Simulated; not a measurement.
```yaml
crystal:
  lattice:
    - [-4.37973, -4.37973, 4.37973]
    - [4.37973, 4.37973, 4.37973]
    - [-4.37973, 4.37973, -4.37973]
  atoms:
    - { symbol: Ge, position: [0.00000, 0.25000, 0.00000] }
    - { symbol: Si, position: [0.25066, 0.25000, 0.74845] }
    - { symbol: Si, position: [0.00000, 0.50066, 0.74845] }
    - { symbol: Si, position: [0.50000, 0.25000, 0.50000] }
    - { symbol: Si, position: [0.25155, 0.50155, 0.50221] }
    - { symbol: Si, position: [0.00000, 0.75000, 0.50000] }
    - { symbol: Si, position: [0.74845, 0.25000, 0.25066] }
    - { symbol: Si, position: [0.50221, 0.50155, 0.25155] }
    - { symbol: Si, position: [0.25155, 0.75221, 0.25155] }
    - { symbol: Si, position: [0.00000, 0.99845, 0.25066] }
    - { symbol: Si, position: [0.74845, 0.50066, 0.00000] }
    - { symbol: Si, position: [0.50000, 0.75000, 0.00000] }
    - { symbol: Si, position: [0.25066, 0.99845, 0.00000] }
    - { symbol: Si, position: [0.74934, 0.74779, 0.74934] }
    - { symbol: Si, position: [0.49779, 0.99934, 0.74934] }
    - { symbol: Si, position: [0.74934, 0.99934, 0.49779] }
    - { symbol: C, position: [0.25932, 0.50932, 0.25932] }
    - { symbol: C, position: [0.49911, 0.50040, 0.00000] }
    - { symbol: C, position: [0.25040, 0.74911, 0.00000] }
    - { symbol: C, position: [0.74960, 0.49871, 0.74960] }
    - { symbol: C, position: [0.50089, 0.75089, 0.75129] }
    - { symbol: C, position: [0.24871, 0.99960, 0.74960] }
    - { symbol: C, position: [0.00000, 0.50040, 0.49911] }
    - { symbol: C, position: [0.75129, 0.75089, 0.50089] }
    - { symbol: C, position: [0.50089, 0.00129, 0.50089] }
    - { symbol: C, position: [0.25040, 0.25000, 0.49911] }
    - { symbol: C, position: [0.00000, 0.74911, 0.25040] }
    - { symbol: C, position: [0.74960, 0.99960, 0.24871] }
    - { symbol: C, position: [0.49911, 0.25000, 0.25040] }
    - { symbol: C, position: [0.00000, 0.99068, 0.00000] }
    - { symbol: C, position: [0.74068, 0.25000, 0.00000] }
    - { symbol: C, position: [0.00000, 0.25000, 0.74068] }
```

Computed with DFT PBE, scalar-relativistic, plane waves, PAW.

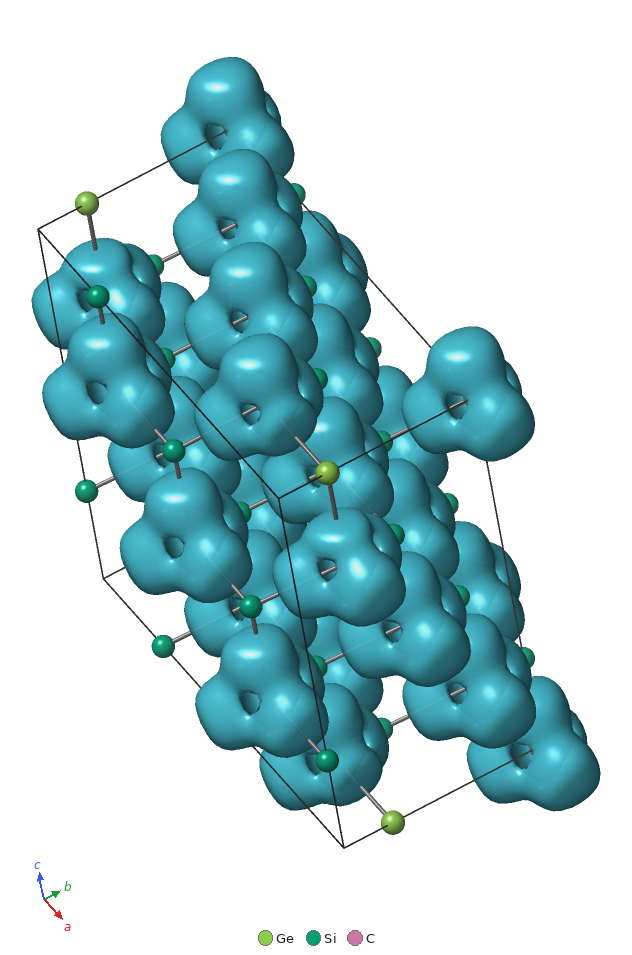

Si$_{15}$GeC$_{16}$ (cell with a defect). Isosurface of the ELF at 0.7 (cyan), seen slightly off an axis. Only the valence region is drawn (cores and ρ < 0.01 e/Å³ removed). Sticks mark near contacts.

Describe the localisation domains.

The surface consists of 16 regions on C in which the atom's valence shell and bonds are merged, counted in one cell of 32 atoms. Any copies at cell faces, edges or corners count once. Profiles from the grid: Si–C (1.88 Å): the ELF peaks at about 0.95 between the atoms, as expected for a shared electron pair. Ge–C (1.97 Å): the ELF peaks at about 0.85 in the valence shell of C, 0.7 Å from its nucleus, and is about 0.70 at the midpoint.

Does the calculation give a band gap?

It is gapped, with a Kohn–Sham gap of 2.6 eV at the computed k-points (the band edges may lie off the mesh, which would make the gap smaller).

Cost: the PBE relaxation behind this (32 atoms in its input) took 8.7 s of wall time on 8 threads of Arm Neoverse V1, with a peak memory of 0.72 GiB. Command: `dft run input.yaml --threads 8 --pin off --max-ram 16384MiB --backend cpu --events-out ev --progress --plain --runs-dir out`. The host was shared with other jobs. The program was a development build.
